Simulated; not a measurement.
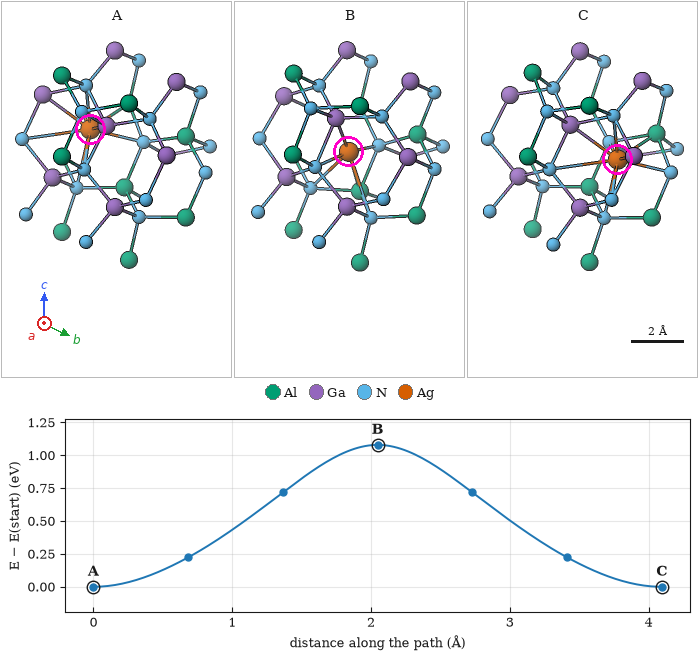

NEB run on a defect cell of composition Al₄Ga₄AgN₈ (cell charge +1) (17 atoms in the cell). Images are numbered from 0 (start) to 6 (end). Frames A to C are images 0, 3, 6. A ball-and-stick model of the atoms within 4.6 Å of the middle of the path, seen along the a axis. The moving atom is ringed, with any periodic copies. Bonds to atoms that aren't drawn are left out.

Level of theory: DFT PBE, scalar-relativistic, plane waves, PAW. Settings: plane-wave cutoff 420 eV; k-point mesh 2 × 2 × 2; Gaussian smearing 0.02 eV; 5 movable images; climbing image.

Q: What happens along the path, and what is the barrier?

A: The Ag atom travels furthest, 3.15 Å from end to end, along [1 1 0], on a path that bends up to 0.36 Å away from the straight line. At the highest image its nearest neighbour (N) is 1.94 Å away, against 2.18 Å at the start, and the surrounding atoms stand up to 0.57 Å off the mean of their end positions. The barrier is about 1.08 eV in both directions, with image 3 at the top; the ends have the same energy. The band converged in 10 iterations. The largest component of the band force went from 29 to 0.039 eV/Å. The climbing image converged on the top of the path. Its curvatures weren't checked.

Limits of the set-up: the periodic images lie only 6.0 Å apart, so the values are limited by the cell's size; the cell is charged, on a uniform background, and energies carry no finite-size correction.

The run took 2.5 min on 4 threads of Arm Neoverse V1, with other jobs on the host, peak memory 1.1 GiB.
